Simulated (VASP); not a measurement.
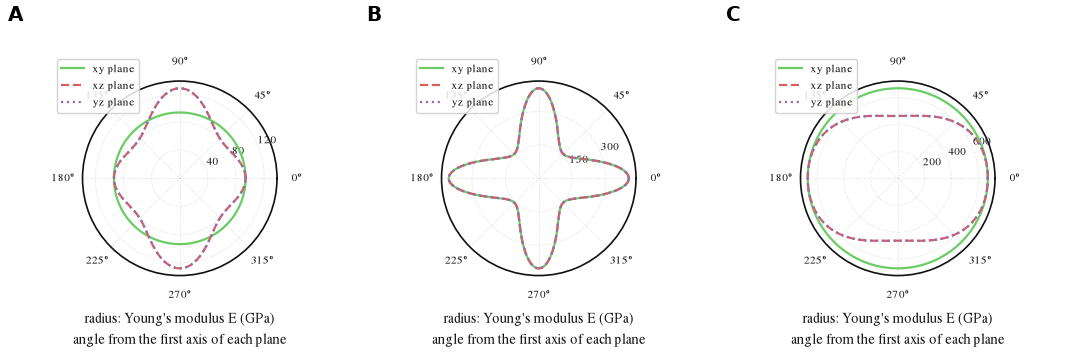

Each panel shows the Young's modulus as a function of direction in the xy, xz and yz planes for one of these solids: BAs, Pm-3m (No. 221), 12.2 Å³/atom; TiB₂, P6/mmm (No. 191), 8.4 Å³/atom; ZnS, P6_3mc (No. 186), 19.3 Å³/atom.

Calculation (VASP 6.6.1): plane-wave DFT, no spin polarisation; elastic constants in Voigt order on the axes of the given cell. Level: PBEsol.

Q: Match the panels to the solids.

A: A is ZnS (E along x, y, z: 93.5, 93.5, 128 GPa); B is BAs (E along x, y, z: 404, 404, 404 GPa); C is TiB₂ (E along x, y, z: 669, 669, 463 GPa).

For BAs, limits of the calculation: imaginary modes.

Run times: 3 timed runs behind this (PBEsol elastic-constant; inputs of 2 to 4 atoms) needed 3.5 to 18 min of wall time each, on one MPI rank of various AMD EPYC and Intel Xeon processors. The hosts were shared, so the times are rough.
